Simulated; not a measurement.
# NbSiAs: what the fields show

```
Nb Si As
1.0
     3.50421    0.00000    0.00000
     0.00000    3.50421    0.00000
     0.00000    0.00000    7.91673
Nb Si As
2 2 2
Direct
  0.50000 0.00000 0.25435
  0.00000 0.50000 0.74565
  0.00000 0.00000 0.00000
  0.50000 0.50000 0.00000
  0.50000 0.00000 0.61310
  0.00000 0.50000 0.38690
```

Space group P4/nmm.

All numbers below come from DFT r2SCAN, scalar-relativistic, plane waves, PAW.

Core electrons are frozen (PAW), and the valence fields are smoothed inside the atomic spheres.

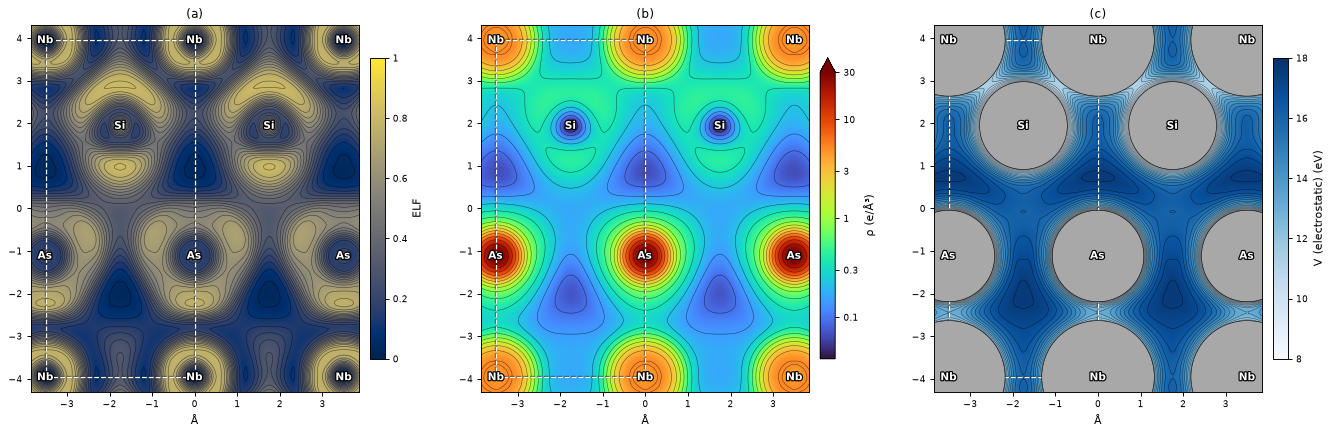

Figure 1. (a) electron localisation function; (b) valence electron density; (c) electrostatic potential (local pseudopotential plus Hartree) felt by an electron on the (010) plane of the conventional cell. Grey discs cover the atomic cores in the potential map.

Read the bonding off the picture.

Answer. The plane passes through Nb, Si and As nuclei.
Nb–Si (2.67 Å): ρ is about 0.38 e/Å³ halfway; the ELF peaks at about 0.80 in the valence shell of Si, 0.9 Å from its nucleus, and is about 0.45 at the midpoint.
Nb–As (2.84 Å): ρ is about 0.3 e/Å³ halfway; the ELF peaks at about 0.75 between the atoms.
Between the atoms the lowest density in this plane is 0.07 e/Å³.
The features right at Nb lie inside the PAW spheres, where the map follows smoothed inner orbitals and isn't to be read closely.
Outside the cores the potential energy rises away from the atoms and is highest about 1.9 Å from the nearest atoms; its zero is arbitrary.

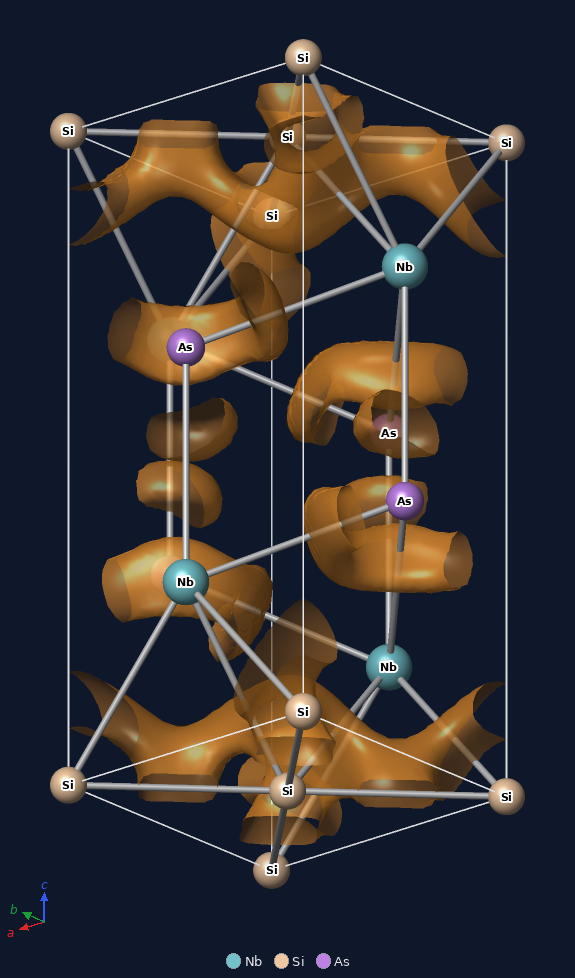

Figure 2. Isosurface of the electron localisation function at 0.65 (orange), seen at an oblique angle. Core shells and regions of very low density are left out. Sticks mark near contacts.

Where are the electrons localised?

Answer. The ELF exceeds this value in two lobes of the valence shell of As pointing towards Nb (polar bonds), two regions wrapped around As (the valence shell of each) and sheets that run through the cell in two directions, counted in one cell of 6 atoms. Any copies at cell faces, edges or corners count once.


Si–Si (2.48 Å): the ELF peaks at about 0.75 between the atoms.

Does the calculation give a band gap?

Answer. It has no gap at the Fermi level at this level of theory.

Timing: a run of the r2SCAN cell relaxation behind this (6 atoms in its input) took 4.7 min on one thread of Arm Neoverse V1, with a peak memory of 0.75 GiB. Launch command: `dft run input.yaml --threads 1 --pin off --max-ram 2560MiB --backend cpu --events-out ev --progress --plain --runs-dir out`. The host was shared with other jobs. The program was a development build.
